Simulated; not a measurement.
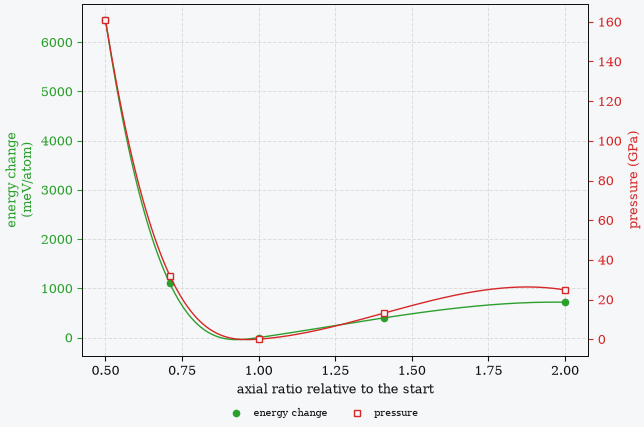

The figure shows the energy change and pressure against relative axial ratio for AlCu₃, space group Fm-3m (No. 225).

Cell as given: a = 4.088 Å, b = 4.088 Å, c = 4.088 Å, α = 60.00°, β = 60.00°, γ = 60.00°; 4 atoms.

Method: deformation of a crystal at fixed volume, lengths along the axis scaled against those across it, fractional coordinates fixed, by plane-wave density functional theory with PAW datasets, free energies less that of the undisturbed cell, pressure positive in compression; scalar-relativistic. Level: r2SCAN, no spin polarisation.

- wave cutoff: 500 eV
- k mesh: 16×16×16
- occupations: Gaussian
- smearing width: 0.15 eV
- k shift: (0, 0, 0) (mesh steps)
- start: relaxed
- path: trigonal
- axis direction: (0.5774, 0.5774, 0.5774) (Cartesian unit vector)

The numbers behind the figure:

```tsv
axial ratio relative to the start	energy change (meV/atom)	pressure (GPa)
0.50	6453	161
0.71	1102	32
1.00	0	0
1.41	401	13
2.00	718	25
```

Caveats: atoms far too close at some points of the scan.

Time and hardware: 5 of the runs behind this (r2SCAN single point; inputs of 4 atoms) took 18 to 68 s of wall time each (median 47 s), on one thread (processor not recorded). The program was a development build.
